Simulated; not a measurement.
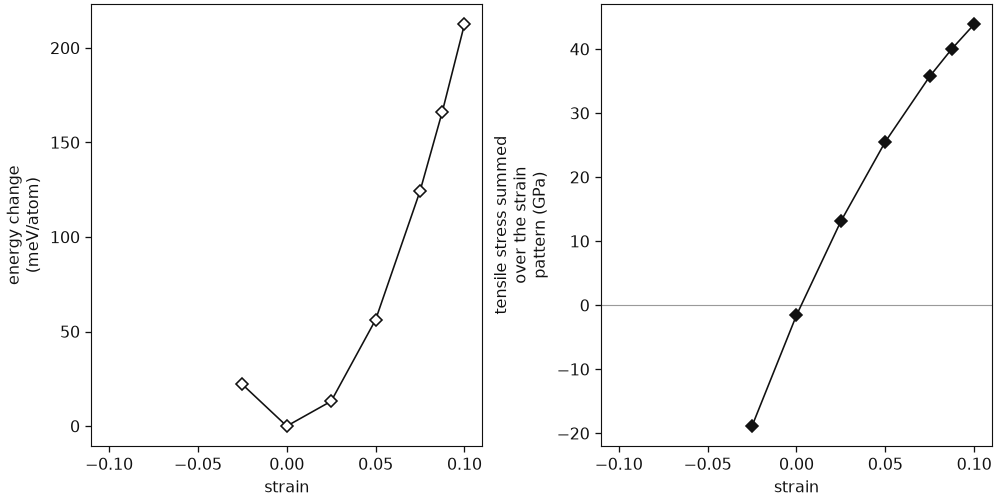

The plot gives the computed energy change and tensile stress summed over the strain pattern against strain for Ir, space group Fm-3m (No. 225).

The given structure:
```xyz
1
Lattice="0.0000 1.9197 1.9197 1.9197 0.0000 1.9197 1.9197 1.9197 0.0000" Properties=species:S:1:pos:R:3 pbc="T T T"
Ir    0.0000    0.0000    0.0000
```

Method: homogeneous strain of a crystal along one Voigt pattern with engineering shear, fractional coordinates fixed, by plane-wave density functional theory with PAW datasets, free energies less that of the undisturbed cell; scalar-relativistic. Level: r2SCAN, no spin polarisation.

wave cutoff 500 eV; k mesh 22×22×22; occupations Gaussian; smearing width 0.15 eV; k shift (0, 0, 0) (mesh steps); start as given; strain pattern (0, 0, 1, 0, 0, 0) (xx yy zz yz xz xy with engineering shear).

The points at strain −0.1000, −0.0750 and −0.0500 are left out of the plot. What values does the calculation give there?

| strain | energy change (meV/atom) | tensile stress summed over the strain pattern (GPa) |
| --- | --- | --- |
| −0.1000 | 363 | −88 |
| −0.0750 | 197 | −62 |
| −0.0500 | 86 | −39 |

Limits of the calculation: reference crystal is not relaxed.

Timing: 10 of the runs behind this (r2SCAN single point) took 5.5 to 20 s of wall time each (median 15 s), on one thread of AMD EPYC 7R43 (Zen 3). Launch command: `dft run input.yaml --threads 1 --pin off --max-ram 2560MiB --backend cpu --events-out ev --progress --plain --runs-dir out`. The hosts were shared, and the program was a development build.
